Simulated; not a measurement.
System: AlRu, space group Pm-3m (No. 221).

Starting cell:
```
CELL_PARAMETERS angstrom
2.98262 0.00000 0.00000
0.00000 2.98262 0.00000
0.00000 0.00000 2.98262
ATOMIC_POSITIONS crystal
Al 0.00000 0.00000 0.00000
Ru 0.50000 0.50000 0.50000
```

Computed with an electronic-structure code: all atoms of one element of a crystal moved along a line, all else fixed, by plane-wave density functional theory with PAW datasets, free energies less that of the undisturbed cell; scalar-relativistic. Level: r2SCAN, no spin polarisation.

| setting | value |
| --- | --- |
| wave cutoff | 500 eV |
| k mesh | 20×20×20 |
| occupations | Gaussian |
| smearing width | 0.15 eV |
| k shift | (0, 0, 0) (mesh steps) |
| start | relaxed |
| moved element | Ru |
| direction | (0, 0, 1) (Cartesian unit vector) |

The points at displacement −0.075, −0.025, 0.05 and 0.1 follow from computed ones by symmetry.

Predict the energy change against displacement. The displacement takes the values −0.1000, −0.0750, −0.0500, −0.0250, 0.0000, 0.0125, 0.0250, 0.0375, 0.0500, 0.0625, 0.0750, 0.0875, 0.1000 Å.

The energy rises on both sides of the starting structure, which is therefore a minimum along this path. The energy change is 0.0408 eV/cell at displacement −0.1000 Å and 0.0408 eV/cell at 0.1000 Å; the lowest computed point is at displacement 0.0000 Å (0.0000 eV/cell), in a single well. The harmonic force constant k (E = k x²/2 near the start) is 8.17 eV/Å².

| displacement (Å) | energy change (eV/cell) |
| --- | --- |
| −0.1000 | 0.0408 |
| −0.0750 | 0.0230 |
| −0.0500 | 0.0102 |
| −0.0250 | 0.0026 |
| 0.0000 | 0.0000 |
| 0.0125 | 0.0006 |
| 0.0250 | 0.0026 |
| 0.0375 | 0.0057 |
| 0.0500 | 0.0102 |
| 0.0625 | 0.0160 |
| 0.0750 | 0.0230 |
| 0.0875 | 0.0313 |
| 0.1000 | 0.0408 |

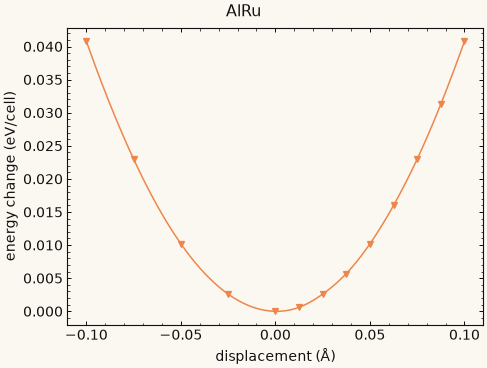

Run times: 9 of the runs behind this (r2SCAN single point; inputs of 2 atoms) needed 12 to 59 s of wall time each (median 49 s), on one thread of Intel Xeon at 2.7 GHz. Launch command: `dft run input.yaml --threads 1 --pin off --max-ram 2560MiB --backend cpu --events-out ev --progress --plain --runs-dir out`. The hosts were shared, so the times are rough. The program was a development build.
